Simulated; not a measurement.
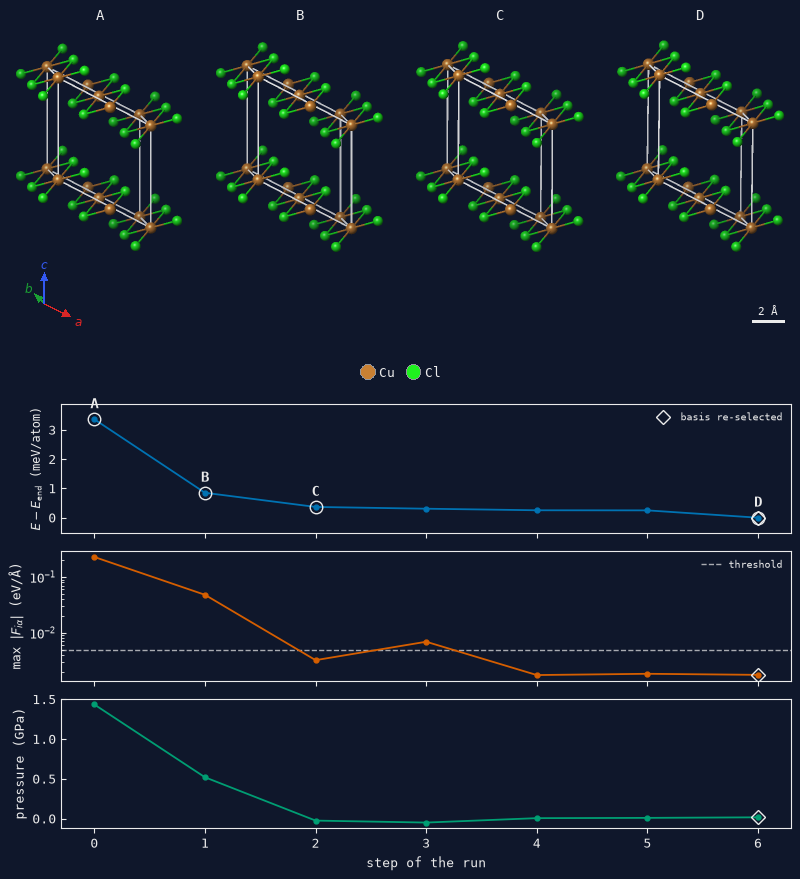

Frames of a relaxation of solid CuCl2 (set up in C2/m), marked on the history of the run. Style: ball-and-stick. Shown: the conventional cell (2 times the calculation's cell), slightly off an axis. Lengths and directions refer to the drawn axes.

Computed with an electronic-structure code, DFT r2SCAN, scalar-relativistic, plane waves, PAW.

The input:
```yaml
crystal:
  lattice:
    - [3.4519, -1.64975, 0.0]
    - [3.4519, 1.64975, 0.0]
    - [-3.2677546451, 0.0, 5.7746125565]
  atoms:
    - { symbol: Cu, position: [0.0, 0.0, 0.0], spin: 0.63 }
    - { symbol: Cl, position: [0.7246, 0.7246, 0.2294], spin: 0.19 }
    - { symbol: Cl, position: [0.2754, 0.2754, 0.7706], spin: 0.19 }
basis:
  ecutwfc: 500
kpoints:
  mp_grid: { grid: [10, 10, 6] }
hamiltonian:
  xc: r2scan
scf:
  occupations: { method: gaussian, width: 0.02 }
output:
  forces: true
  stress: true
  eigenvalues: true
  populations: true
magnetization:
  spin_polarized: true
relax:
  adjacent_minimum: "off"
  f_tol: 0.005
  max_steps: 80
  cell: { stress_tol: 0.05 }
```

Launched with:
```bash
dft run input.yaml --threads 1 --pin off --max-ram 2560MiB --backend cpu --events-out ev --progress --plain --runs-dir out
```

What happens along the run?

Answer. The energy falls by 3.4 meV per atom in 5 accepted moves (6 points after the start). The largest force component goes from 0.23 to 0.0018 eV/Å. Pressure: 1.43 GPa at the start and 0.02 GPa at the end. The SCF was repeated once at an unchanged geometry on a basis and grid sized afresh for the cell, which shifted the energy by 0.3 meV per atom at most. The largest moves relative to the cell, 0.027 Å, are those of Cl2 and Cl3. Cl3 goes along [2 0 1]. Cu stays in place. The drawn cell changes as follows: a 6.904 → 6.945 Å (+0.6 %), b 3.300 → 3.307 Å (+0.2 %), c 6.635 → 6.804 Å (+2.5 %), β 119.5° → 118.7°; the volume changes by +4.2 %. Near-neighbour distances that change, for instance: Cu1–Cl2 2.262 → 2.278 Å. The space group stays C2/m (No. 12). Energy changes below include the shifts from bases selected anew. From step 0 to 1: volume +1.7 %, energy −2.5 meV per atom. From step 1 to 2: Cl atoms move most (0.02 Å), volume +2.1 %, energy −0.5 meV per atom. From step 2 to 6: volume +0.4 %, energy −0.4 meV per atom.

| step | E − E(0), meV/atom | largest force component, eV/Å | pressure, GPa | volume, Å³/atom | note |
| --- | --- | --- | --- | --- | --- |
| 0 | 0.00 | 0.2292 | 1.43 | 21.923 |  |
| 1 | -2.51 | 0.0481 | 0.52 | 22.306 |  |
| 2 | -2.99 | 0.0032 | -0.02 | 22.767 |  |
| 3 | -3.05 | 0.0069 | -0.05 | 22.822 |  |
| 4 | -3.11 | 0.0018 | 0.01 | 22.836 |  |
| 5 | -3.11 | 0.0018 | 0.01 | 22.850 |  |
| 6 | -3.36 | 0.0018 | 0.02 | 22.850 | same geometry, new basis |

Timing: the r2SCAN cell relaxation behind this (3 atoms in its input) took 8.2 min of wall time on one thread of Arm Neoverse V2, with a peak memory of 0.91 GiB. The host was shared with other jobs. The program was a development build.
